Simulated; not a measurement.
Geometry relaxation, with input and output: TaSi2 (part 2 of 2)

The same run, continued: TaSi2 (9 atoms in the cell); DFT PBEsol, scalar-relativistic, plane waves, PAW, no spin polarisation; cutoff 420 eV, 12×12×6 k-mesh, Gaussian smearing of 0.1 eV. The structure derives from an entry of the Crystallography Open Database. It belongs to a series of runs on one base structure; here: volume × 1.03, shape and atoms relaxed.

### Output, continued
```
  k-point 1: bands = ["-52.8745", "-52.8640", "-52.8585", "-19.5700", "-19.5411", "-19.5145", "-19.4827", "-19.4819", "-19.3994", "-19.3970", "-19.3885", "-19.3679", "1.6591", "3.9642", "5.6947", "8.4358", "8.5822", "8.9349", "9.1671", "9.3906", "9.9724", "10.1406", "10.7530", "11.0590", "12.1147", "12.3665", "12.4796", "12.5821", "12.6038", "12.7052", "13.1529", "13.2469", "15.8589", "17.1034", "17.6653", "18.0268", "18.2567", "18.2926", "18.4903", "18.6515", "18.7296"]
  k-point 2: bands = ["-52.8729", "-52.8673", "-52.8569", "-19.5856", "-19.5286", "-19.4930", "-19.4857", "-19.4802", "-19.4183", "-19.4020", "-19.3933", "-19.3565", "1.9763", "3.1636", "6.4712", "8.4058", "8.6964", "9.0455", "9.0592", "9.4730", "9.8775", "10.1245", "10.1798", "10.4552", "12.0744", "12.2926", "12.4352", "12.5731", "12.7064", "12.8468", "13.1388", "14.5660", "16.3916", "17.2549", "17.3038", "17.7112", "18.1623", "18.2072", "18.4173", "18.6364", "18.6611"]
  k-point 75: bands = ["-52.8702", "-52.8633", "-52.8633", "-19.5844", "-19.5612", "-19.5612", "-19.4600", "-19.4600", "-19.4116", "-19.3819", "-19.3819", "-19.3648", "4.4356", "4.4356", "4.9885", "5.8424", "5.8424", "6.9299", "9.6295", "10.0305", "10.0305", "10.2932", "12.0301", "12.0301", "12.2533", "12.2533", "12.2787", "12.4521", "14.0428", "14.0428", "14.6364", "14.6364", "15.7011", "16.3218", "16.3218", "17.0204", "17.5636", "17.5636", "18.1654", "18.2249", "18.2249"]
--- Relaxed structure (3 steps of the walk, 3 accepted, 1 SCFs on fresh bases) ---
  F+E_penalty+E_count = -33153.63731636 eV   max|allowed force component| = 7.745e-4 eV/Å   (the final SCF, on the basis selected at the relaxed cell)
  cell:  # Å, volume = 132.5450 Å³
    - [4.813498101989234, -4.843053305993524e-34, -2.421526652996762e-34]
    - [-2.406749050994617, 4.168611637390855, -1.351705306619627e-19]
    - [-3.334483155868005e-34, -2.1492684396377103e-19, 6.605580596892068]
  atoms:
    - { symbol: Ta, position: [0.49999999999999994, -2.5315163769202744e-21, 0.49999999999999994] }
    - { symbol: Ta, position: [0.4999999999999999, 0.4999999999999999, 0.8333333333333333] }
    - { symbol: Ta, position: [-2.7751279084340254e-17, 0.4999999999999999, 0.16666666666666663] }
    - { symbol: Si, position: [0.15919787071349129, 0.3183957414269827, 0.49999999999999994] }
    - { symbol: Si, position: [0.8408021292865085, 0.15919787071349129, 0.8333333333333333] }
    - { symbol: Si, position: [0.6816042585730173, 0.8408021292865085, 0.16666666666666663] }
    - { symbol: Si, position: [0.8408021292865084, 0.6816042585730173, 0.49999999999999994] }
    - { symbol: Si, position: [0.15919787071349134, 0.8408021292865085, 0.8333333333333333] }
    - { symbol: Si, position: [0.3183957414269827, 0.15919787071349129, 0.16666666666666663] }
```

### Trajectory as extended XYZ (Å, eV, eV/Å), 4 frames, from step=1 to step=4
```
9
Lattice="4.8080 0.0000 0.0000 -2.4040 4.1639 0.0000 0.0000 0.0000 6.6207" Properties=species:S:1:pos:R:3:forces:R:3 step=1 energy=-33153.63633 pressure_GPa=-5.49
Ta    2.4040    0.0000    3.3103    0.0000   0.0000   0.0000
Ta    1.2020    2.0819    5.5172    0.0000   0.0000   0.0000
Ta   -1.2020    2.0819    1.1035    0.0000   0.0000   0.0000
Si    0.0000    1.3263    3.3103    0.0000   0.0024   0.0000
Si    3.6594    0.6632    5.5172   -0.0021   0.0012   0.0000
Si    1.2554    3.5007    1.1035   -0.0021  -0.0012   0.0000
Si    2.4040    2.8375    3.3103    0.0000  -0.0024   0.0000
Si   -1.2554    3.5007    5.5172    0.0021  -0.0012   0.0000
Si    1.1486    0.6632    1.1035    0.0021   0.0012   0.0000
9
Lattice="4.8155 0.0000 0.0000 -2.4077 4.1703 0.0000 0.0000 0.0000 6.6002" Properties=species:S:1:pos:R:3:forces:R:3 step=2 energy=-33153.63717 pressure_GPa=-5.38
Ta    2.4077    0.0000    3.3001    0.0000   0.0000   0.0000
Ta    1.2039    2.0852    5.5002    0.0000   0.0000   0.0000
Ta   -1.2039    2.0852    1.1000    0.0000   0.0000   0.0000
Si    0.0000    1.3280    3.3001    0.0000  -0.0063   0.0000
Si    3.6654    0.6640    5.5002    0.0054  -0.0031   0.0000
Si    1.2577    3.5063    1.1000    0.0054   0.0031   0.0000
Si    2.4077    2.8424    3.3001    0.0000   0.0063   0.0000
Si   -1.2577    3.5063    5.5002   -0.0054   0.0031   0.0000
Si    1.1500    0.6640    1.1000   -0.0054  -0.0031   0.0000
9
Lattice="4.8135 0.0000 0.0000 -2.4067 4.1686 0.0000 0.0000 0.0000 6.6056" Properties=species:S:1:pos:R:3:forces:R:3 step=3 energy=-33153.63730 pressure_GPa=-5.41
Ta    2.4067    0.0000    3.3028    0.0000   0.0000   0.0000
Ta    1.2034    2.0843    5.5046    0.0000   0.0000   0.0000
Ta   -1.2034    2.0843    1.1009    0.0000   0.0000   0.0000
Si    0.0000    1.3273    3.3028    0.0000  -0.0008   0.0000
Si    3.6641    0.6636    5.5046    0.0007  -0.0004   0.0000
Si    1.2573    3.5050    1.1009    0.0007   0.0004   0.0000
Si    2.4067    2.8413    3.3028    0.0000   0.0008   0.0000
Si   -1.2573    3.5050    5.5046   -0.0007   0.0004   0.0000
Si    1.1494    0.6636    1.1009   -0.0007  -0.0004   0.0000
9
Lattice="4.8135 0.0000 0.0000 -2.4067 4.1686 0.0000 0.0000 0.0000 6.6056" Properties=species:S:1:pos:R:3:forces:R:3 step=4 energy=-33153.63732 pressure_GPa=-5.41
Ta    2.4067    0.0000    3.3028    0.0000   0.0000   0.0000
Ta    1.2034    2.0843    5.5046    0.0000   0.0000   0.0000
Ta   -1.2034    2.0843    1.1009    0.0000   0.0000   0.0000
Si    0.0000    1.3273    3.3028    0.0000  -0.0008   0.0000
Si    3.6641    0.6636    5.5046    0.0007  -0.0004   0.0000
Si    1.2573    3.5050    1.1009    0.0007   0.0004   0.0000
Si    2.4067    2.8413    3.3028    0.0000   0.0008   0.0000
Si   -1.2573    3.5050    5.5046   -0.0007   0.0004   0.0000
Si    1.1494    0.6636    1.1009   -0.0007  -0.0004   0.0000
```

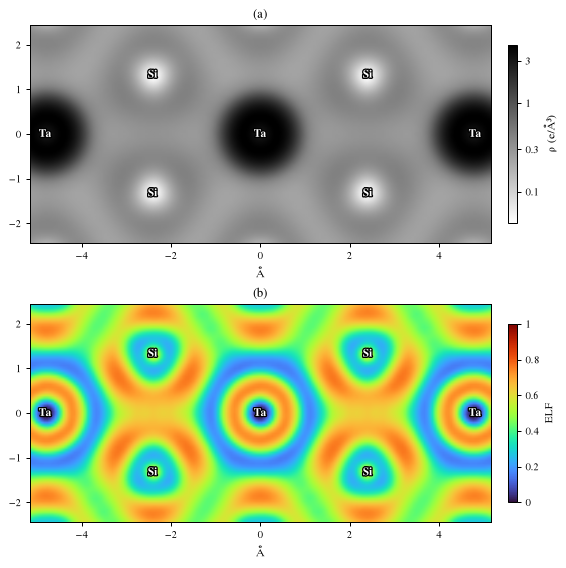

(a) valence electron density; (b) electron localisation function on the (001) plane of the conventional cell. Atoms in the plane: Ta and Si. Si–Si (2.65 Å): ρ at the midpoint is about 0.32 e/Å³, a local maximum along the line; the ELF peaks at about 0.70 between the atoms. Ta–Si (2.75 Å): ρ is about 0.33 e/Å³ halfway; the ELF is about 0.40 at the midpoint. Away from the nuclei the density in this plane falls to 0.23 e/Å³ at its lowest. The strong features right at Ta lie inside the PAW spheres (semicore, d or f shells) and say nothing about bonding. The plotted fields are those of the smooth pseudo-waves, so they aren't physical inside the PAW spheres.

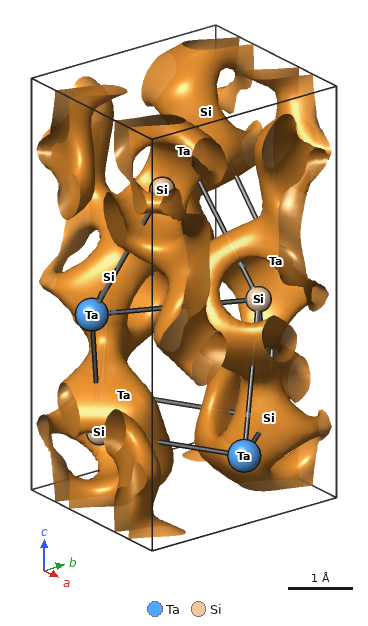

Isosurface of the ELF at 0.65 (orange), seen slightly off an axis. Only the valence region is drawn (cores and ρ < 0.01 e/Å³ removed). Sticks mark near contacts. The outline is the cell set on symmetry axes. Values along some short contacts: Si–Si (2.57 Å): the ELF peaks at about 0.75 between the atoms, which marks a covalent bond. Ta–Si (2.62 Å): the ELF is about 0.40 at the midpoint.

The run was set up as follows.

### Input file
```yaml
crystal:
  lattice:
    - [4.8079998316, 0.0, 0.0]
    - [-2.4039999158, 4.1638499955, 0.0]
    - [0.0, 0.0, 6.6206970846]
  atoms:
    - { symbol: Ta, position: [0.5, 0.0, 0.5] }
    - { symbol: Ta, position: [0.5, 0.5, 0.8333333333] }
    - { symbol: Ta, position: [0.0, 0.5, 0.1666666667] }
    - { symbol: Si, position: [0.1592675421, 0.3185350843, 0.5] }
    - { symbol: Si, position: [0.8407324579, 0.1592675421, 0.8333333333] }
    - { symbol: Si, position: [0.6814649157, 0.8407324579, 0.1666666667] }
    - { symbol: Si, position: [0.8407324579, 0.6814649157, 0.5] }
    - { symbol: Si, position: [0.1592675421, 0.8407324579, 0.8333333333] }
    - { symbol: Si, position: [0.3185350843, 0.1592675421, 0.1666666667] }
basis:
  ecutwfc: 420
kpoints:
  mp_grid: { grid: [12, 12, 6] }
hamiltonian:
  xc: pbesol
scf:
  occupations: { method: gaussian, width: 0.1 }
output:
  forces: true
  stress: true
  eigenvalues: true
  write_density: true
  write_potential: true
  elf: true
  volumetric_format: npy
relax:
  adjacent_minimum: "off"
  f_tol: 0.01
  max_steps: 30
  cell: { stress_tol: 0.1, fix: [volume] }
```

Command:
```bash
dft run input.yaml --threads 2 --pin off --max-ram 5120MiB --backend cpu --events-out ev --progress --plain --runs-dir out
```

### Results in brief

| quantity | value |
| --- | --- |
| outcome | converged |
| space group (tolerance 0.01 Å) | P6₂22 (180) |
| electrons treated | 63 |
| free energy | −33153.6373 eV |
| Fermi energy | 14.789 eV |
| gap on the k-point mesh | none (metallic) |
| pressure | −5.41 GPa |
| final volume | 132.54 Å³ |
| largest force (length of the vector) at the end | 0.001 eV/Å |
| final cell | a = 4.813 Å, b = 4.813 Å, c = 6.606 Å, α = 90.00°, β = 90.00°, γ = 120.00° |
| hardware | 2 threads of Arm Neoverse V2, 24 GiB of memory available, shared host |
| wall time | 85 s (CPU time 2.8 min) |
| peak memory | 0.6 GiB |

### Notes

Spin–orbit coupling is left out, which matters for Ta. The cell is under a tension of 5.4 GPa at this level, so it is not at its volume of zero pressure.
